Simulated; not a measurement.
The coordinates of a crystal:

```cif
data_structure
_symmetry_space_group_name_H-M 'P 1'
_symmetry_Int_Tables_number 1
_cell_length_a 3.8319
_cell_length_b 3.8319
_cell_length_c 22.1420
_cell_angle_alpha 90.000
_cell_angle_beta 90.000
_cell_angle_gamma 120.000
_cell_volume 281.56
loop_
_atom_site_label
_atom_site_type_symbol
_atom_site_fract_x
_atom_site_fract_y
_atom_site_fract_z
_atom_site_occupancy
Si1 Si 0.66667 0.33333 0.33872 1
Si2 Si 0.33333 0.66667 0.37486 1
Si3 Si 0.33333 0.66667 0.48193 1
Si4 Si 0.66667 0.33333 0.51807 1
Si5 Si 0.66667 0.33333 0.62514 1
Si6 Si 0.33333 0.66667 0.66128 1
```

Describe what this structure looks like.

Answer. The element is silicon. The cell holds six atoms. Si takes three kinds of site: 2d with three Si in a trigonal pyramidal arrangement at 2.35 Å; 2d with four Si in a tetrahedral arrangement at 2.35 to 2.37 Å; 2d with four Si in a tetrahedral arrangement at 2.35 to 2.37 Å. The contacts within bonding distance build Si layers parallel to (001).

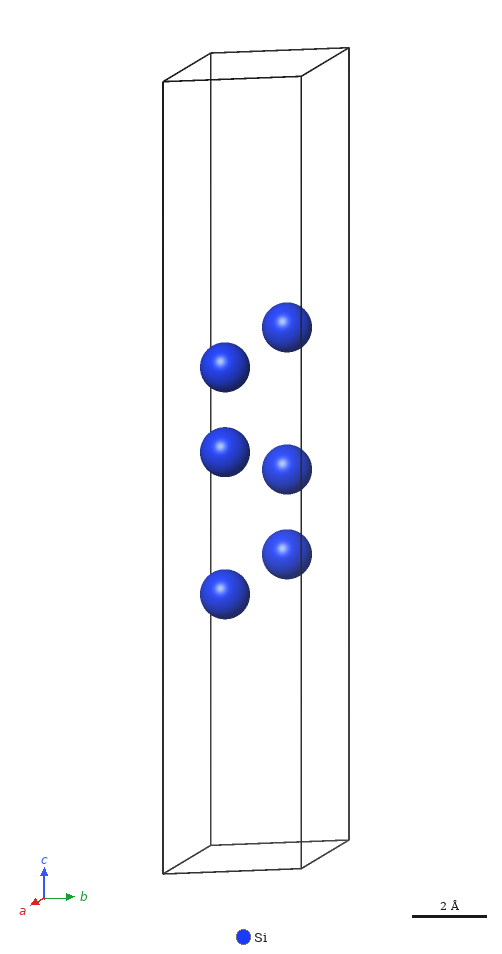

An orthographic spheres-only view of the structure, slightly off an axis. The outline marks the simulation cell.

Its origin is a structure based on an entry of the Materials Project, from which, or from its relaxed cell, a slab was cut. Earlier steps of the study may have refined or changed the cell and positions. It went into a calculation with the program.

At this level of theory the cell isn't at rest (forces up to 0.7 eV/Å), so its distances can differ from those at equilibrium, the more so the softer the solid.

Cost: the r2SCAN single point behind this (6 atoms in its input) took 23 s on one thread of Intel Xeon at 2.7 GHz, with a peak memory of 1 GiB. Command: `dft run input.yaml --threads 1 --pin off --max-ram 2560MiB --backend cpu --events-out ev --progress --plain --runs-dir out`. The host was shared, and the program was a development build.
